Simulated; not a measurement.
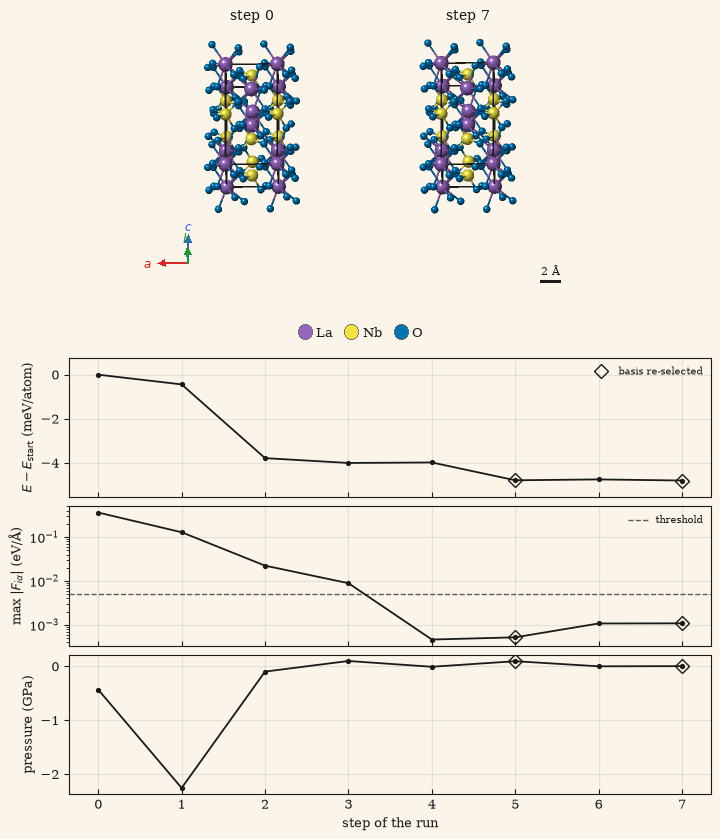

First and last geometry of a relaxation of solid LaNbO₄ (built on the database structure type), with the history of the run. The picture is a ball-and-stick view of the conventional cell (2 times the calculation's cell), seen from a free direction. Lengths and directions refer to the drawn axes.

Level of theory: DFT, PBE, plane waves, PAW.

Input file:
```yaml
crystal:
  lattice:
    - [-2.7101544855, 2.7101544855, 5.8029170268]
    - [2.7101544855, -2.7101544855, 5.8029170268]
    - [2.7101544855, 2.7101544855, -5.8029170268]
  atoms:
    - { symbol: La, position: [0.0, 0.0, 0.0] }
    - { symbol: La, position: [0.75, 0.25, 0.5] }
    - { symbol: Nb, position: [0.5, 0.5, 0.0] }
    - { symbol: Nb, position: [0.25, 0.75, 0.5] }
    - { symbol: O, position: [0.65626226, 0.57728099, 0.4086659] }
    - { symbol: O, position: [0.32728099, 0.41861509, 0.42101873] }
    - { symbol: O, position: [0.99759636, 0.90626226, 0.57898127] }
    - { symbol: O, position: [0.16861509, 0.24759636, 0.5913341] }
    - { symbol: O, position: [0.58138491, 0.00240364, 0.9086659] }
    - { symbol: O, position: [0.75240364, 0.34373774, 0.92101873] }
    - { symbol: O, position: [0.42271901, 0.83138491, 0.07898127] }
    - { symbol: O, position: [0.09373774, 0.67271901, 0.0913341] }
kpoints:
  mp_grid: { grid: [6, 6, 6] }
hamiltonian:
  xc: pbe
scf:
  occupations: { method: fermi_dirac, width: 0.02 }
relax:
  f_tol: 0.005
  cell: {}
```

**Read the history and describe the run.**

It converged. The energy falls by 4.8 meV per atom in 5 accepted moves (7 points after the start). Largest force component: 0.36 eV/Å at the start, 0.0011 eV/Å at the end. The pressure goes from −0.43 to 0.00 GPa. The SCF was repeated twice at an unchanged geometry on a basis and grid sized afresh for the cell, which shifted the energy by 0.8 meV per atom at most. The largest moves relative to the cell, 0.048 Å, are those of 8 atoms (O5, O6, O7, O8 and others). O7 goes along [1 3 1]. La and Nb stay in place. The volume changes by +1.6 %, with a = b 5.420 → 5.433 Å (+0.2 %), c 11.606 → 11.738 Å (+1.1 %). Among the contacts that change: La1–O12 2.506 → 2.529 Å, La1–O10 2.502 → 2.521 Å, Nb3–O10 1.891 → 1.875 Å. The space group stays I4_1/a (No. 88).

```csv
step,"E − E(0), meV/atom","largest force component, eV/Å","pressure, GPa","volume, Å³/atom",note
0,0.00,0.3626,-0.43,14.207,
1,-0.44,0.1290,-2.26,14.664,
2,-3.78,0.0224,-0.10,14.445,
3,-4.00,0.0089,0.10,14.411,
4,-3.98,0.0005,-0.01,14.420,
5,-4.79,0.0005,0.10,14.420,"same geometry, new basis"
6,-4.75,0.0011,0.00,14.434,
7,-4.80,0.0011,0.00,14.434,"same geometry, new basis"
```

Timing: the PBE relaxation behind this (12 atoms in its input) took 53 s of wall time on one NVIDIA H100 GPU, with 2 threads of AMD EPYC 7R13 (Zen 3). The host was shared with other jobs. The program was a development build.
